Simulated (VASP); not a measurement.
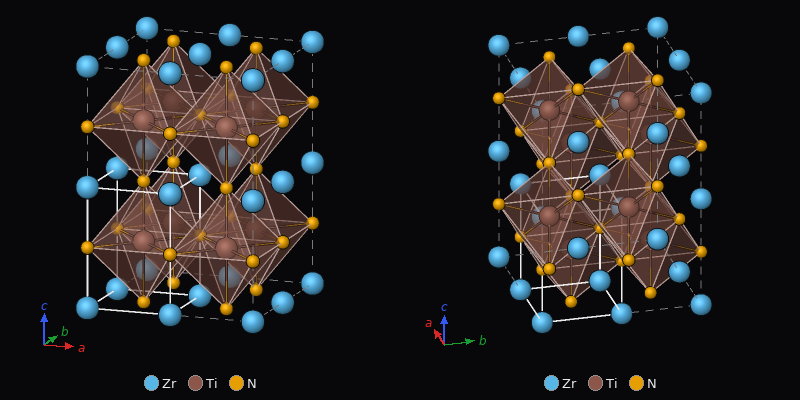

Polyhedra are drawn about Ti (bonds: N–Ti below 2.5 Å); other atoms are plain spheres. Two views of the same piece.

The compound is ZrTiN₂ (space group P4/mmm, No. 123), taken as a cell listed in the Materials Project, as set up for an electronic-structure calculation.

Sharing among the drawn polyhedra:

```
site       polyhedron  corner-sharing neighbours  edge-sharing  face-sharing  bond (Å)
  Ti  TiN6 octahedron                          6             4             0      2.23
```

They form a three-dimensional framework of corner- and edge-sharing octahedra.

The PBE single point behind this (4 atoms in its input) took 2.2 min on one MPI rank of AMD EPYC 7R43 (Zen 3). Launch command: `mpirun -np 1 vasp_std > vasp.out`. The host was shared, so the time is rough.
